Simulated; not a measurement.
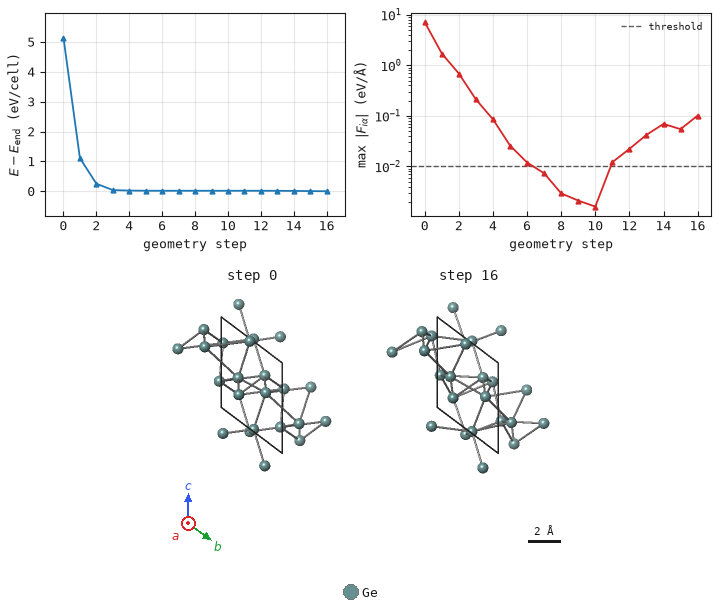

First and last geometry of a relaxation of crystalline Ge (set up in P1), with the history of the run. A ball-and-stick model of the cell of the calculation, seen along the a axis.

Case: cell sheared at random, sigma 0.1, atoms nudged by 0.01 Å; relaxed back.

All numbers below come from DFT PBEsol, scalar-relativistic, plane waves, PAW. Set-up: plane-wave cutoff 420 eV; k-point mesh 6 × 6 × 6; occupations gaussian; smearing width 0.15 eV; no spin polarisation; atoms relaxed in a fixed cell; force threshold 0.01 eV/Å; at most 80 steps.

> Read the history and describe the run.

The run was cut off at its time limit before the relaxation converged, so the last structure is only a point on the way. The energy falls by 5.142 eV per cell of the calculation in 16 geometry steps. Largest force component: 7.1 eV/Å at the start, 0.1 eV/Å at the end. The forces were under the threshold at step 7 (counted from 0), but the run went on from there. The largest move is that of a Ge atom, 0.65 Å roughly along [−1 −3 0]. The cell doesn't change. Some distances before and after: Ge–Ge 2.393 → 3.090 Å, Ge–Ge 1.976 → 2.608 Å, Ge–Ge 1.976 → 2.584 Å, Ge–Ge 3.185 → 2.620 Å. Among the angles between lasting bonds that change: Ge–Ge–Ge 104.6° → 71.8°, Ge–Ge–Ge 112.2° → 79.8°, Ge–Ge–Ge 74.5° → 105.9°. The space group stays P1 (No. 1).

Cost: the PBEsol relaxation behind this (8 atoms in its input) was stopped at its time limit after 14 min of wall time on 2 threads of Arm Neoverse V2, with a peak memory of 1.1 GiB. Launch command: `dft run input.yaml --threads 2 --pin off --max-ram 5120MiB --backend cpu --events-out ev --progress --plain --runs-dir out`. The host was shared, so the time is rough. The program was a development build.
